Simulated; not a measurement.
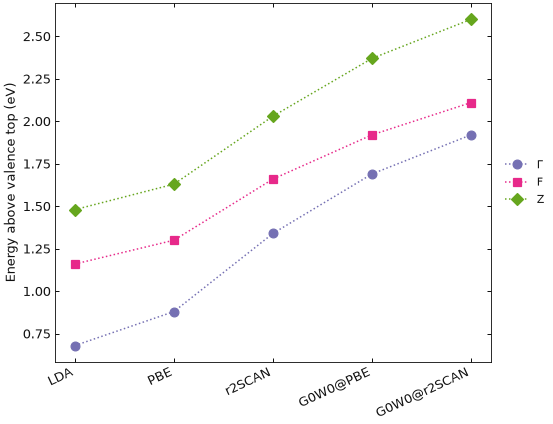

Lowest conduction level at each named k point, counted from the valence-band top at Γ, by several methods on one cell of AlGaAs₂, space group R3m (No. 160), 4 atoms in the primitive cell, relaxed with r2SCAN; a = 4.013 Å, c = 19.639 Å (hexagonal axes). All runs are without spin-orbit coupling and carry no moments. The names follow the standardised cell of this lattice; in reduced coordinates of the cell that was run, F is (−0.5, 0, −0.5) and Z is (−0.5, −0.5, −0.5).

Does G0W0@PBE shift these levels rigidly from PBE?

The shifts are +0.81 eV at Γ, +0.62 eV at F and +0.74 eV at Z, and at points that aren't plotted +0.56 eV (L): over the named points that both runs hold, a spread of 0.25 eV on a mean of 0.68 eV, so one shift doesn't describe them.

How do the methods rank at Γ?

From low to high: LDA 0.68, PBE 0.88, r2SCAN 1.34, G0W0@PBE 1.69, G0W0@r2SCAN 1.92 eV.

Do the methods agree on which of these conduction levels is lowest?

Yes: all put it at Γ.

| method | program | Γ (eV) | F (eV) | Z (eV) |
| --- | --- | --- | --- | --- |
| LDA | unnamed code | 0.68 | 1.16 | 1.48 |
| PBE | unnamed code | 0.88 | 1.30 | 1.63 |
| r2SCAN | unnamed code | 1.34 | 1.66 | 2.03 |
| G0W0@PBE | unnamed code | 1.69 | 1.92 | 2.37 |
| G0W0@r2SCAN | unnamed code | 1.92 | 2.11 | 2.60 |

Settings. LDA: built-in PAW set, 8×8×8 k mesh, 420 eV cutoff, fixed occupations. PBE: built-in PAW set, 8×8×8 k mesh, 420 eV cutoff, Fermi-Dirac smearing of 0.02 eV. r2SCAN: built-in PAW set, 8×8×8 k mesh, 500 eV cutoff, fixed occupations. G0W0@PBE: PBE, built-in PAW set, 4×4×4 k mesh, 420 eV cutoff, fixed occupations, G0W0 with empty bands 272, screening cutoff 120 eV and frequency treatment contour deformation. G0W0@r2SCAN: r2SCAN, built-in PAW set, 4×4×4 k mesh, 500 eV cutoff, fixed occupations, G0W0 with empty bands 343, screening cutoff 140 eV and frequency treatment contour deformation.

These are five of the 8 methods that were run on this cell. Spin-orbit coupling is left out, which matters for As. The cell comes from a database of computed structures, and whether it is the stable form of this composition wasn't checked. LDA, r2SCAN and G0W0@r2SCAN: the PAW data sets were made with another functional. LDA, GGA and most meta-GGA functionals understate gaps. G0W0@PBE and G0W0@r2SCAN: the k mesh is coarse, so the values aren't converged. G0W0@PBE and G0W0@r2SCAN: the filled d shell of Ga makes such GW gaps lie low. G0W0@PBE: the GW screening of so narrow a gap isn't settled on this k mesh. The names follow the standardised cell of this lattice; in reduced coordinates of the cell that was run, L is (0, 0, −0.5). The GW runs differ in bands or cutoffs. The GW values are at finite bands, cutoffs and mesh, short of the basis limit.

Timing: 5 timed runs behind this (inputs of 4 atoms) took 4.7 s to 11 min of wall time each (median 10 s), on 2 to 4 threads of Arm Neoverse V1 or Arm Neoverse V2. Among them: PBE single point, 4.7 s on 4 threads; LDA single point, 9.2 s on 2 threads; r2SCAN single point, 10 s on 4 threads. Launch command of the longest: `dft run input.yaml --threads 2 --pin off --max-ram 3686MiB --backend cpu --events-out ev --progress --plain --runs-dir out`. This isn't a like-for-like benchmark. The hosts were shared with other jobs. The program was a development build.
